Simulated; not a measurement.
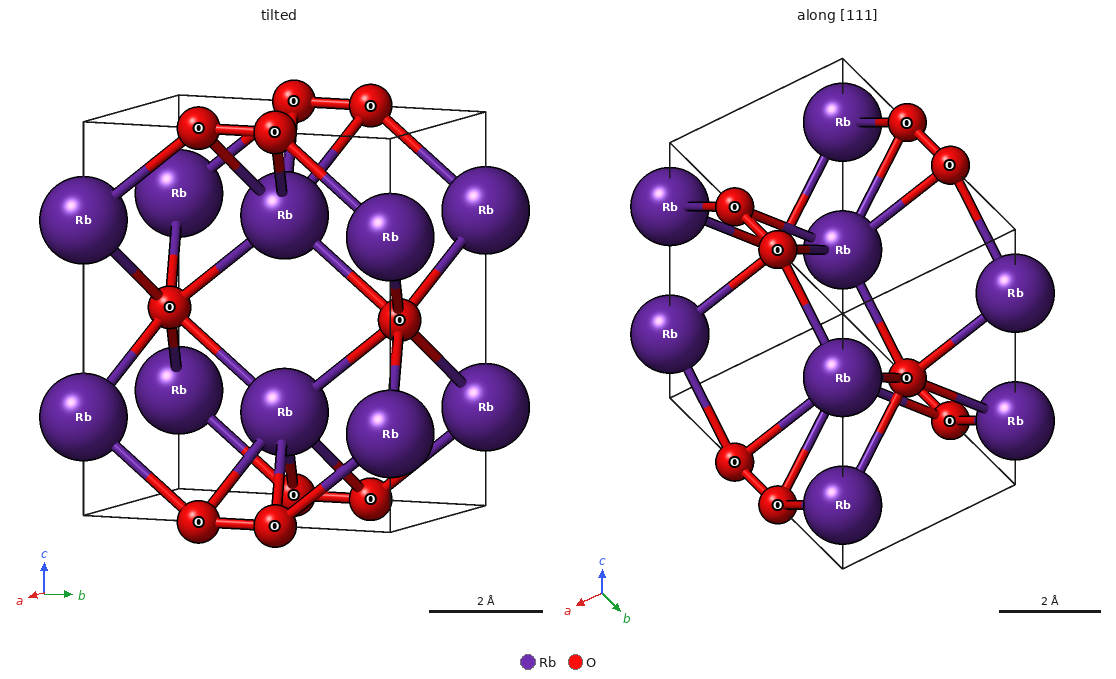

The structure above is drawn in ball-and-stick style and viewed slightly off an axis and along [111]. One conventional unit cell is framed, with atoms on its boundary repeated.

Notes on the structure:

Chemical formula RbO. Space group: Immm (No. 71). Lattice: body-centred orthorhombic. The cell comprises 4 formula units: 4 Rb, 4 O. Within bonding distance, the neighbour counts come to Rb 6 and O 7.

The structure was taken from a structure as deposited in the Crystallography Open Database. Earlier steps of the study may have refined or changed the cell and positions. It was run through an electronic-structure code as a DFT input.

Time and hardware: the run behind this (4 atoms in its input) took 5.6 min on one thread of Arm Neoverse V2, with a peak memory of 1.5 GiB. The host was shared, so the time is rough. The program was a development build.
